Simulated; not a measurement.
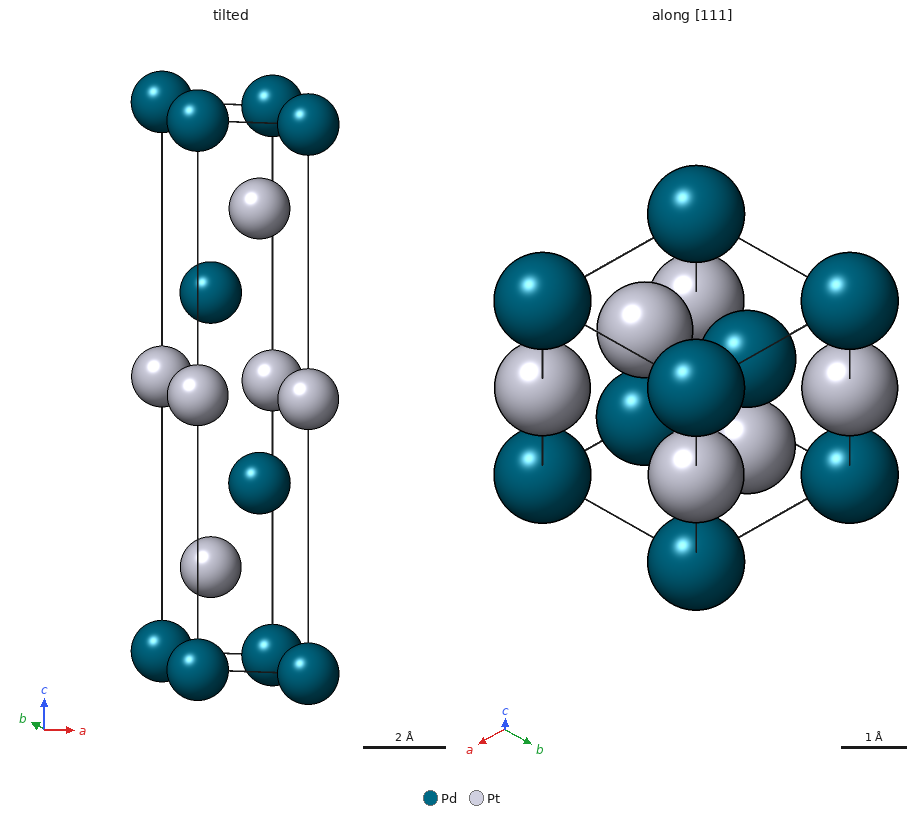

A spheres-only rendering, viewed slightly off an axis and along [111]. Atoms at the boundary of the conventional unit cell (the box) are drawn once for each face, edge or corner they touch.

Notes on the structure:

- The material is PdPt.
- Space group R-3m (No. 166), lattice rhombohedral (trigonal R).
- Content of the cell: 3 Pd, 3 Pt (Z = 3).
- The coordination shell of Pd holds six Pd and six Pt in a cuboctahedral arrangement (about 2.8 Å to Pd, 2.8 Å to Pt). Pt is coordinated by six Pd and six Pt in a cuboctahedral arrangement (about 2.8 Å to Pd, 2.8 Å to Pt).

Its origin is a structure listed in the Materials Project. Earlier steps of the study may have refined or changed the cell and positions. An electronic-structure calculation with the program was run on it.

Timing: the PBE+D3(BJ)+ATM single point behind this (2 atoms in its input) needed 6.7 s on one thread (processor not recorded). The program was a development build.
